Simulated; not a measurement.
# PbO2: geometry relaxation (part 2 of 2)

The same run, continued: PbO2 (P4₂/nmc, 6 atoms in the cell); DFT r2SCAN, scalar-relativistic, plane waves, PAW, no spin polarisation; cutoff 500 eV, 10×10×6 k-mesh, Gaussian smearing of 0.1 eV. The structure was made by swapping elements on the sites of another compound; it need not be a known phase. It belongs to a series of runs on one base structure; here: Zr -> Pb on all its sites, cell and atoms relaxed.

Geometry of the input (Å; fractional positions):
```
3.7240  0.0000  0.0000
0.0000  3.7240  0.0000
0.0000  0.0000  5.6401
Pb 0.0000  0.0000  0.0000
Pb 0.5000  0.5000  0.5000
O  0.0000  0.5000  0.3144
O  0.0000  0.5000  0.8144
O  0.5000  0.0000  0.6856
O  0.5000  0.0000  0.1856
```

```
basis re-selected at this cell: Δ(F+E_penalty+E_count) = -2.657e-5 eV, ΔP = -0.000 GPa vs the last step (what re-selecting the basis moved, of the pressure what is left beyond the Pulay correction that the steps carried, after the strain that the cell walked since its last selection, with what the two solves' SCF thresholds leave and, on support functions, any second-order correction that the steps lacked; it is no measure of the basis error at this ecutwfc). This SCF's stress stands 3.66e-2 GPa from its target on what of the cell is left free (relax.cell.stress_tol is 1.00e-1 GPa) and its largest allowed force component is 2.06e-3 eV/Å (relax.f_tol is 1.00e-2 eV/Å): within both
SCF converged after 4 iterations
Free energy (F): -26111.107794 eV
Harris-Foulkes:  -26111.107794 eV  (|F-HF|=1.09e-11)
Internal energy: -26111.107304 eV  (E = F + TS)
E sigma→0 (E₀):  -26111.107549 eV
Entropy (-TS):   -0.000490 eV (-0.082 meV/atom)
Fermi energy:    8.995140 eV
--- Per-component energies (eV) ---
  E_band       = -51.783282
  E_kinetic    = 1283.965202
  E_local      = -3057.377987  (includes V_loc(G=0)·N_el)
  E_nonlocal   = 904.126175
  E_hartree    = 1171.797743
  E_xc         = -698.179586
  E_vxc        = -696.396266  (∫ρ·V_xc dr)
  E_paw        = -21534.055117  (= ΣΔE_a)
  E_vpaw       = -876.179281  (= ΣTr[D̂ρ^β])
  E_aug_tail   = 0.004273  (compensation charges beyond the density's cutoff)
  E_vtau       = 46.479009  (kinetic-family band-sum trace: ∫τ·v_τ [+ j·A + Jᵃ·Aᵃ] dr)
  E_ewald      = -4183.191249
  E_core_change = 1.803241  (= ΣΔE_core)
  E_smearing   = -0.000490  (= −TS)
  E_closure    = 0.000000  (closes the sum)
  Σ components = -26111.107794   (vs F -26111.107794, Δ=0.00e0)
--- Forces (eV/Å), atoms counted from 1 ---
  atom   1  Pb     0.00000000     0.00000000    -0.00000000
  atom   2  Pb     0.00000000     0.00000000     0.00000000
  atom   3  O      0.00000000     0.00000000    -0.00205909
  atom   4  O      0.00000000     0.00000000    -0.00205909
  atom   5  O      0.00000000     0.00000000     0.00205909
  atom   6  O      0.00000000     0.00000000     0.00205909
  max |Σ_I F_I| component: 2.08e-17 eV/Å
--- Stress (GPa, compression-positive) ---
        0.032006       0.000000       0.000000
        0.000000       0.032006       0.000000
        0.000000       0.000000       0.036638
  P = ⅓ Tr σ = 0.0336 GPa (0.336 kbar)
--- Band table (eV; the first three rows and the last of 84) ---
  k-point 0: bands = ["-10.3861", "-9.7206", "-9.6321", "-8.5142", "-6.9271", "-6.9271", "-6.7075", "-6.7075", "-6.6861", "-6.5543", "-6.5084", "-6.4361", "-6.1359", "-4.6569", "2.0099", "4.8302", "4.8302", "6.9477", "7.0351", "7.3848", "7.3848", "7.5431", "7.5431", "8.3120", "8.6870", "8.6870", "8.8593", "11.8188", "16.5961", "17.0259", "18.7014", "18.7014"]
  k-point 1: bands = ["-10.3358", "-9.6834", "-9.6645", "-8.6323", "-6.9135", "-6.9135", "-6.7228", "-6.7228", "-6.6884", "-6.5541", "-6.5513", "-6.5115", "-5.9034", "-4.7168", "2.2310", "4.9391", "4.9391", "6.1834", "6.9305", "6.9305", "7.1267", "7.8613", "7.8613", "8.4804", "8.6952", "8.6952", "9.2399", "11.7525", "16.2879", "16.7081", "18.9002", "18.9002"]
  k-point 2: bands = ["-10.1982", "-9.8223", "-9.4985", "-8.9158", "-6.8761", "-6.8761", "-6.7636", "-6.7636", "-6.6922", "-6.6513", "-6.5429", "-6.5199", "-5.5287", "-4.8931", "2.8614", "4.9745", "5.2489", "5.2489", "6.3405", "6.3405", "7.3876", "8.0907", "8.0907", "8.1889", "8.7080", "8.7080", "10.1663", "11.4998", "15.8774", "16.1550", "19.4434", "19.4434"]
  k-point 83: bands = ["-9.4331", "-9.4331", "-9.4331", "-9.4331", "-6.7052", "-6.7052", "-6.6745", "-6.6745", "-6.6066", "-6.6066", "-5.6842", "-5.6842", "-5.6842", "-5.6842", "0.9070", "0.9070", "4.6969", "4.6969", "6.5679", "6.5679", "6.5679", "6.5679", "8.4024", "8.4024", "8.7679", "8.7679", "13.0827", "13.0827", "18.7090", "18.7090", "18.7090", "18.7090"]
--- Relaxed structure (3 steps of the walk, 3 accepted, 1 SCFs on fresh bases) ---
  F+E_penalty+E_count = -26111.10779444 eV   max|allowed force component| = 2.059e-3 eV/Å   (the final SCF, on the basis selected at the relaxed cell)
  cell:  # Å, volume = 78.2941 Å³
    - [3.7238131803717547, -4.192630516173852e-35, 0.0]
    - [-4.192630516173852e-35, 3.7238131803717547, 0.0]
    - [0.0, 0.0, 5.646160313509331]
  atoms:
    - { symbol: Pb, position: [1.3467937412189733e-37, -3.3669843530474333e-38, 1.2815310482634115e-20] }
    - { symbol: Pb, position: [0.5, 0.5, 0.5] }
    - { symbol: O, position: [-6.733968706094857e-37, 0.5, 0.31507305506601896] }
    - { symbol: O, position: [9.427556188532821e-37, 0.5, 0.8150730550660188] }
    - { symbol: O, position: [0.5, -1.3467937412189687e-37, 0.6849269449339812] }
    - { symbol: O, position: [0.5, -3.3669843530473884e-38, 0.18492694493398112] }
```

Trajectory as extended XYZ (Å, eV, eV/Å), 4 frames, from step=1 to step=4
```
6
Lattice="3.7240 0.0000 0.0000 0.0000 3.7240 0.0000 0.0000 0.0000 5.6401" Properties=species:S:1:pos:R:3:forces:R:3 step=1 energy=-26111.10767 pressure_GPa=0.03
Pb    0.0000    0.0000    0.0000    0.0000   0.0000   0.0000
Pb    1.8620    1.8620    2.8201    0.0000   0.0000   0.0000
O     0.0000    1.8620    1.7732    0.0000   0.0000   0.0154
O     0.0000    1.8620    4.5932    0.0000   0.0000   0.0154
O     1.8620    0.0000    3.8670    0.0000   0.0000  -0.0154
O     1.8620    0.0000    1.0469    0.0000   0.0000  -0.0154
6
Lattice="3.7253 0.0000 0.0000 0.0000 3.7253 0.0000 0.0000 0.0000 5.6426" Properties=species:S:1:pos:R:3:forces:R:3 step=2 energy=-26111.10773 pressure_GPa=-0.06
Pb    0.0000    0.0000    0.0000    0.0000   0.0000   0.0000
Pb    1.8626    1.8626    2.8213    0.0000   0.0000   0.0000
O     0.0000    1.8626    1.7763    0.0000   0.0000   0.0052
O     0.0000    1.8626    4.5976    0.0000   0.0000   0.0052
O     1.8626    0.0000    3.8663    0.0000   0.0000  -0.0052
O     1.8626    0.0000    1.0450    0.0000   0.0000  -0.0052
6
Lattice="3.7238 0.0000 0.0000 0.0000 3.7238 0.0000 0.0000 0.0000 5.6462" Properties=species:S:1:pos:R:3:forces:R:3 step=3 energy=-26111.10777 pressure_GPa=0.03
Pb    0.0000    0.0000    0.0000    0.0000   0.0000   0.0000
Pb    1.8619    1.8619    2.8231    0.0000   0.0000   0.0000
O     0.0000    1.8619    1.7790    0.0000   0.0000  -0.0020
O     0.0000    1.8619    4.6020    0.0000   0.0000  -0.0020
O     1.8619    0.0000    3.8672    0.0000   0.0000   0.0020
O     1.8619    0.0000    1.0441    0.0000   0.0000   0.0020
6
Lattice="3.7238 0.0000 0.0000 0.0000 3.7238 0.0000 0.0000 0.0000 5.6462" Properties=species:S:1:pos:R:3:forces:R:3 step=4 energy=-26111.10779 pressure_GPa=0.03
Pb    0.0000    0.0000    0.0000    0.0000   0.0000   0.0000
Pb    1.8619    1.8619    2.8231    0.0000   0.0000   0.0000
O     0.0000    1.8619    1.7790    0.0000   0.0000  -0.0021
O     0.0000    1.8619    4.6020    0.0000   0.0000  -0.0021
O     1.8619    0.0000    3.8672    0.0000   0.0000   0.0021
O     1.8619    0.0000    1.0441    0.0000   0.0000   0.0021
```

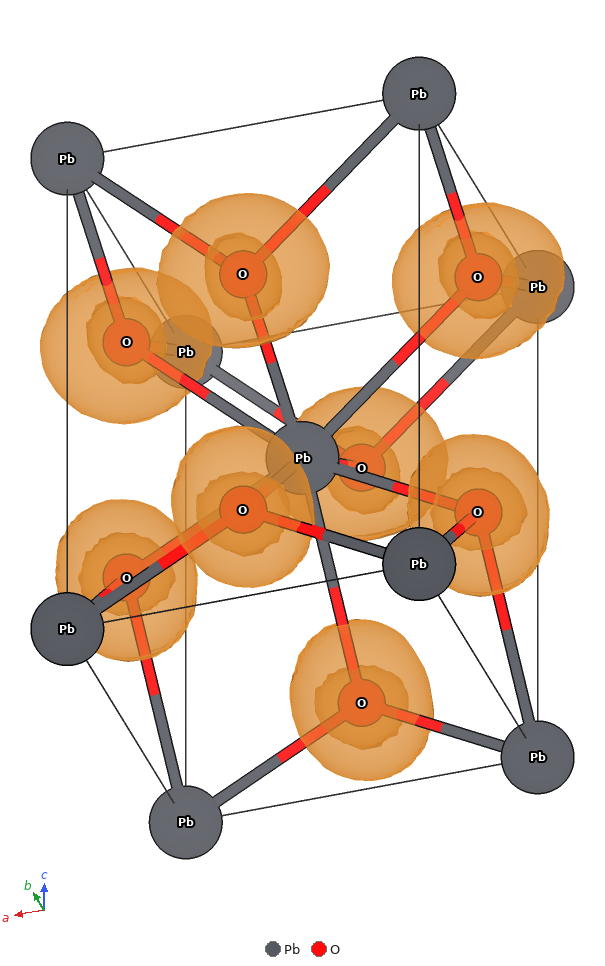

*Isosurface of the electron localisation function at 0.75 (orange), seen at an oblique angle. Core shells and regions of very low density are left out. Sticks mark near contacts. The outline is the cell set on symmetry axes.*

Along the contacts the grid gives the following. Pb–O (2.13 Å): the ELF peaks at about 0.80 in the valence shell of O, 0.6 Å from its nucleus, and drops to about 0.20 between the two atoms; no shared pair; the contact is polar. The plotted fields are those of the smooth pseudo-waves, so they aren't physical inside the PAW spheres.

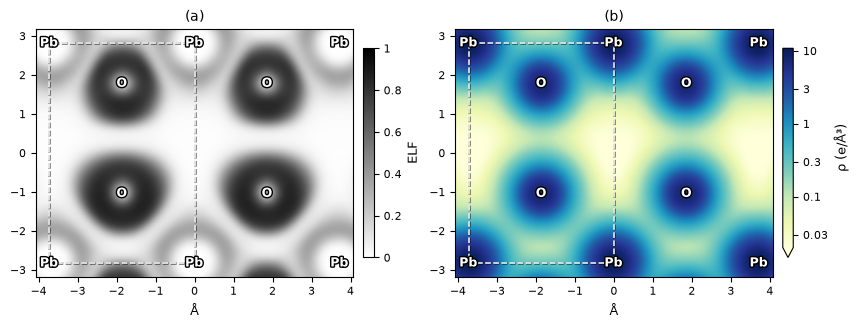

*(a) electron localisation function; (b) valence electron density on the (100) plane of the conventional cell.*

The section cuts through Pb and O sites. Pb–O (2.13 Å): ρ is about 0.67 e/Å³ halfway; the ELF peaks at about 0.80 in the valence shell of O, 0.6 Å from its nucleus, and drops to about 0.20 between the two atoms; no shared pair; the contact is polar. Away from the nuclei the density in this plane falls to 0.02 e/Å³ at its lowest.

Timing: the r2SCAN cell relaxation behind this (6 atoms in its input) needed 3.4 min of wall time on one thread of Intel Xeon at 2.5 GHz (Skylake/Cascade Lake), with a peak memory of 0.7 GiB. Launch command: `dft run input.yaml --threads 1 --pin off --max-ram 2560MiB --backend cpu --events-out ev --progress --plain --runs-dir out`. The host was shared, so the time is rough. The program was a development build.
